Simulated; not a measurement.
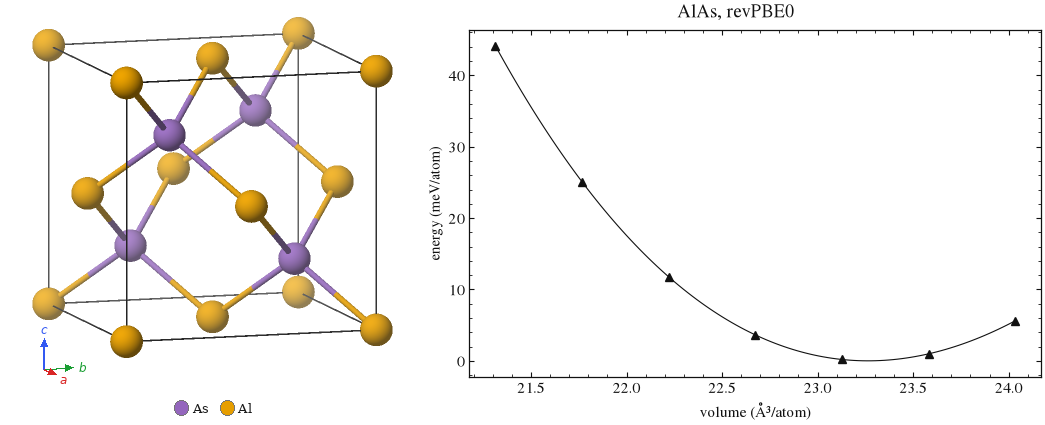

The plot gives the computed energy against volume for AlAs, space group F-43m (No. 216). The conventional cell is drawn beside the plot.

The given structure:
```xyz
2
Lattice="0.0000 2.8304 2.8304 2.8304 0.0000 2.8304 2.8304 2.8304 0.0000" Properties=species:S:1:pos:R:3 pbc="T T T"
As    4.2456    4.2456    4.2456
Al    0.0000    0.0000    0.0000
```

Calculation: plane-wave DFT, no spin polarisation; energies at scaled volumes of the given cell, shape and fractions fixed, counted from the fit's minimum, third-order Birch-Murnaghan fit. Level: revPBE0.

k mesh 4×4×4; occupations Fermi–Dirac; smearing width 0.05 eV; potentials built-in PAW; wave cutoff 420 eV; density cutoff 1680 eV.

This calculation gives: equilibrium volume 23.26 Å³/atom and bulk modulus 74.5 GPa.

Now the level changes from revPBE0 to B3LYP. Predict the effect.

The equilibrium volume rises from 23.26 to 23.64 Å³/atom (+1.6 %) and the bulk modulus falls from 74.5 to 69.3 GPa (−7.0 %).

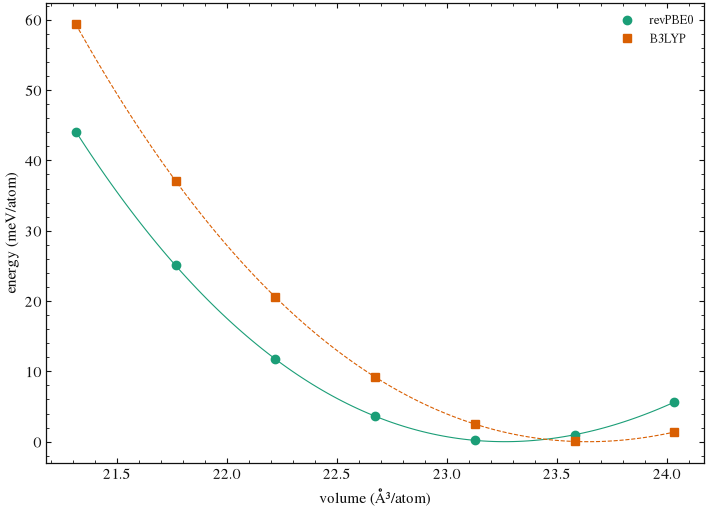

The two results together.

For both, limits of the calculation: coarse k mesh; the functional was run on potentials made for another functional.

V0 and the bulk modulus come from third-order Birch–Murnaghan fits.

Wall-clock times with 2 atoms in the input: revPBE0 single point (7 runs), 4.5 to 4.8 s each; B3LYP single point (7 runs), 11 to 12 s each; revPBE0 equation of state, 33 s; B3LYP equation of state, 79 s. They ran on 2 threads of AMD EPYC 9R45 (Zen 5) or Arm Neoverse N1. This isn't a like-for-like benchmark. The hosts were shared, so the times are rough. The program was a development build.
